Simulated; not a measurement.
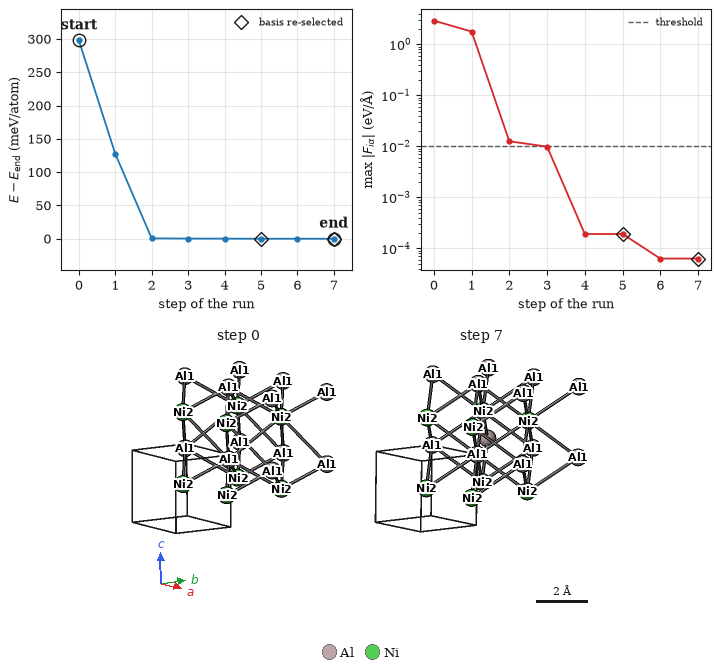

First and last geometry of a relaxation of crystalline AlNi (set up in P1), with the history of the run. The picture is a ball-and-stick view of the cell of the calculation, reduced to other axes, repeated 2 × 2 × 2 with one cell outlined, seen from a free direction. Lengths and directions refer to the drawn axes.

Case: all atoms moved at random, sigma 0.25 Å for each component, cell strained at random, sigma 0.03; relaxed back.

All numbers below come from an electronic-structure code, DFT PBEsol, scalar-relativistic, plane waves, PAW. Set-up: plane-wave cutoff 420 eV; k-point mesh 12 × 12 × 12; occupations gaussian; smearing width 0.15 eV; no spin polarisation; cell and atoms relaxed; force threshold 0.01 eV/Å; at most 80 steps.

### Read the history and describe the run.

It converged. The largest moves relative to the cell, 0.19 Å, are those of Al1 and Ni2. Al1 goes roughly along [0 1 3]. Largest moves by element: Al 0.19 Å, Ni 0.19 Å. Cell: a 2.801 → 2.862 Å (+2.2 %), b 2.849 → 2.863 Å (+0.5 %), c 2.908 → 2.863 Å (−1.5 %), α 90.3° → 90.0°, β 92.8° → 90.0°, γ 91.5° → 90.0°. Volume +1.2 %. Among the contacts that change: Al1–Ni2 2.105 → 2.479 Å, Al1–Ni2 (another image) 2.802 → 2.479 Å, Al1–Ni2 (another image) 2.723 → 2.479 Å, Al1–Ni2 (another image) 2.283 → 2.479 Å. The space group (tolerance 0.01 Å) goes from P1 (No. 1) to Pm-3m (No. 221). After 5 accepted moves (7 points after the start) the energy has fallen by 298 meV per atom. Largest force component: 2.9 eV/Å at the start, under 0.0001 eV/Å at the end. The pressure goes from 14.17 to 0.00 GPa. At 2 points the geometry stayed and the basis and grid were re-selected for the new cell (energy shift of 0.1 meV per atom at most each time).

The PBEsol cell relaxation behind this (2 atoms in its input) took 2 min of wall time on one thread of Intel Xeon 6975P-C (Granite Rapids), with a peak memory of 0.72 GiB. Command: `dft run input.yaml --threads 1 --pin off --max-ram 2560MiB --backend cpu --events-out ev --progress --plain --runs-dir out`. The host was shared, so the time is rough. The program was a development build.
